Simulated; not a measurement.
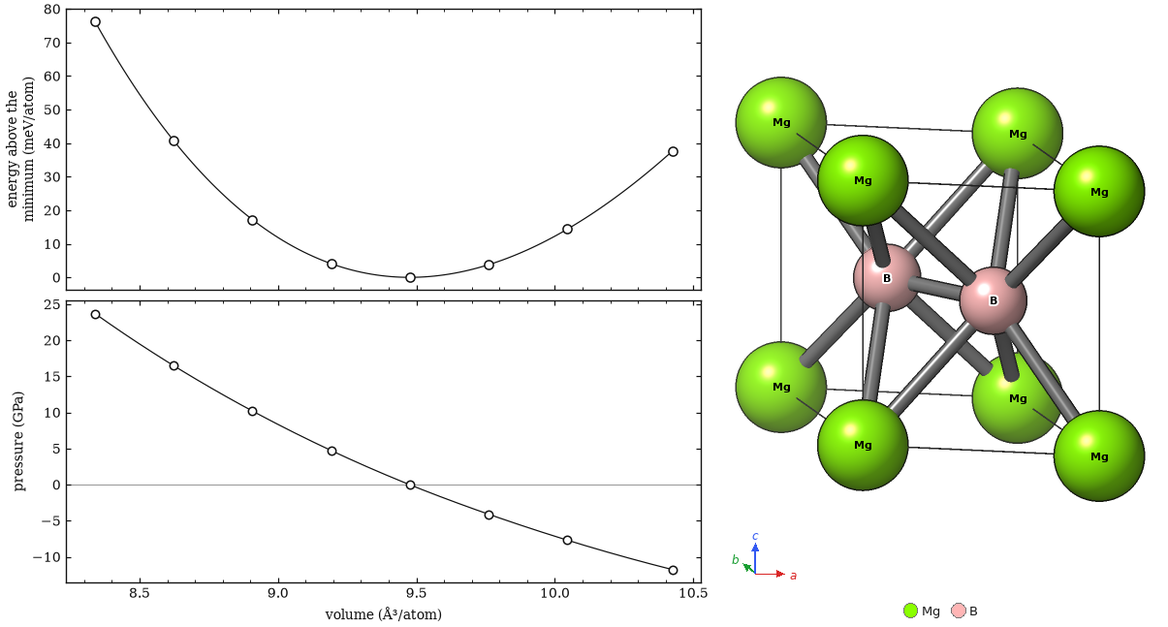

The figure shows the energy above the minimum and pressure against volume for MgB₂, space group P6/mmm (No. 191). The conventional cell is drawn beside the plot.

Cell as given: a = 3.065 Å, b = 3.065 Å, c = 3.495 Å, α = 90.00°, β = 90.00°, γ = 120.00°; 3 atoms.

How it was computed, with an electronic-structure code: third-order Birch-Murnaghan fit to density functional energies at scaled volumes of the given relaxed cell, shape and atoms relaxed at each volume (as far as symmetry leaves them free); energies count from the fitted minimum; plane waves with PAW datasets, Γ-centred k mesh. Level: PBEsol, no spin polarisation.

wave cutoff 420 eV; k mesh 18×18×12; occupations Gaussian; smearing width 0.1 eV.

The numbers behind the figure:

| volume (Å³/atom) | energy above the minimum (meV/atom) | pressure (GPa) |
| --- | --- | --- |
| 8.339 | 76.2 | 23.70 |
| 8.624 | 40.7 | 16.46 |
| 8.908 | 17.2 | 10.19 |
| 9.192 | 4.1 | 4.72 |
| 9.476 | 0.0 | −0.02 |
| 9.761 | 3.8 | −4.11 |
| 10.045 | 14.4 | −7.70 |
| 10.424 | 37.6 | −11.77 |

Wall time of the runs with 3 atoms in the input, where recorded: PBEsol cell relaxation, 13 s; PBEsol fixed-volume relaxation (7 runs), 9.2 to 42 s each. They ran on one thread of various AMD EPYC, Arm Neoverse and Intel Xeon processors. This isn't a like-for-like benchmark. The hosts were shared with other jobs. The program was a development build.
